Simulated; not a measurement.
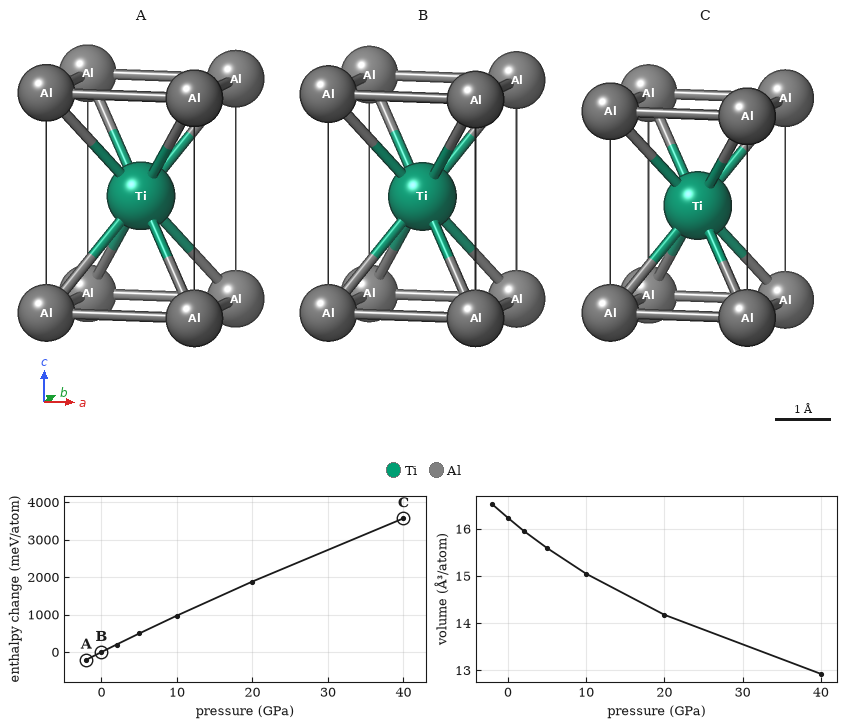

Members of a series of calculations on a crystal of TiAl (set up in P4/mmm), marked on the first curve. Style: ball-and-stick. Shown: the cell of the calculation, slightly off an axis.

Theory: DFT PBE, scalar-relativistic, plane waves, PAW. Settings: plane-wave cutoff 420 eV; occupations gaussian; smearing width 0.1 eV; no spin polarisation. The k-mesh is chosen for each cell (14×14×10, 16×16×12).

> Describe the series.

The structure is relaxed at several pressures. A (pressure −2.0 GPa): enthalpy change −204 meV/atom, volume 16.52 Å³ per atom. B (pressure 0.0 GPa): enthalpy change 0.0 meV/atom, volume 16.23 Å³ per atom. C (pressure 40.0 GPa): enthalpy change 3571 meV/atom, volume 12.92 Å³ per atom. The rest compares A with C. Cell: a = b 2.838 → 2.622 Å (−7.6 %), c 4.102 → 3.759 Å (−8.4 %). Volume −21.8 %. Near-neighbour distances before and after: Al–Ti 2.870 → 2.640 Å, Ti–Ti 2.838 → 2.622 Å, Al–Al 2.838 → 2.622 Å.

Time and hardware: 7 of the runs behind this (inputs of 2 atoms) took 11 to 34 s of wall time each (median 16 s), on one thread of Intel Xeon 6975P-C (Granite Rapids) or Intel Xeon at 2.7 GHz. Of these: PBE cell relaxation, 11 s. The hosts were shared, so the times are rough. The program was a development build.
